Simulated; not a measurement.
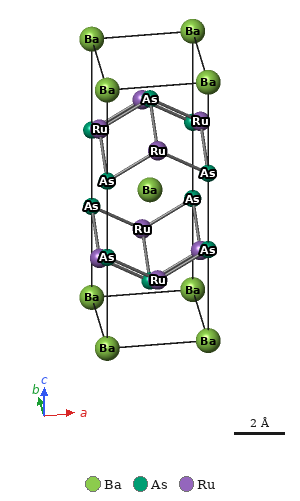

Normal modes of solid BaAs₂Ru₂, space group I4/mmm (No. 139), at the zone centre. The picture is a ball-and-stick view of the conventional cell (2 times the calculation's cell), seen from a free direction. Lengths and directions refer to the drawn axes. Only the shorter bonds are drawn.

Computed with an electronic-structure code, DFT PBEsol, scalar-relativistic, plane waves, PAW. (plane-wave cutoff 420 eV; k-point mesh 12 × 12 × 12; occupations fermi dirac; smearing width 0.15 eV; no spin polarisation)

The frequencies depend somewhat on the k-mesh and the smearing.

> Give the spectrum at this point.

The calculation's cell holds 5 atoms, so there are 12 optical modes, in 8 levels. The optical modes span 2E_u + 2A₂u + 2E_g + B₁g + A₁g. No level is unstable.

| level | symmetry | frequency (cm⁻¹) | activity |
| --- | --- | --- | --- |
| 1 | E_u | 81 | infrared-active |
| 2 | A₂u | 95 | infrared-active |
| 3 | E_g | 145 | Raman-active |
| 4 | B₁g | 177 | Raman-active |
| 5 | A₁g | 229 | Raman-active |
| 6 | A₂u | 253 | infrared-active |
| 7 | E_u | 261 | infrared-active |
| 8 | E_g | 280 | Raman-active |

In this calculation the crystal has no gap, so free carriers would screen its infrared response.

The displacement patterns (one member of each degenerate set), 6 of the levels:

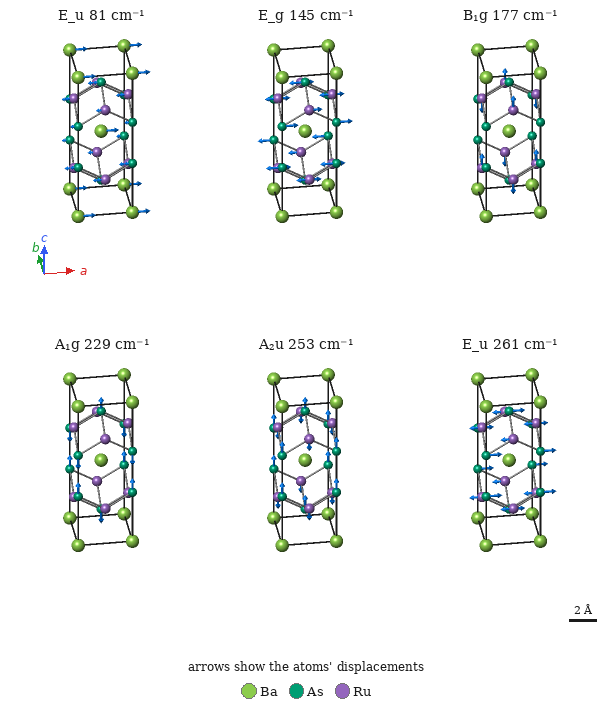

Time and hardware: the PBEsol phonon run behind this took 11 min (wall time) on 2 threads of Arm Neoverse V2, with a peak memory of 4.1 GiB. Launch command: `dft run input.yaml --threads 2 --pin off --max-ram 7168MiB --backend cpu --events-out ev --progress --plain --runs-dir out`. The host was shared, and the program was a development build.
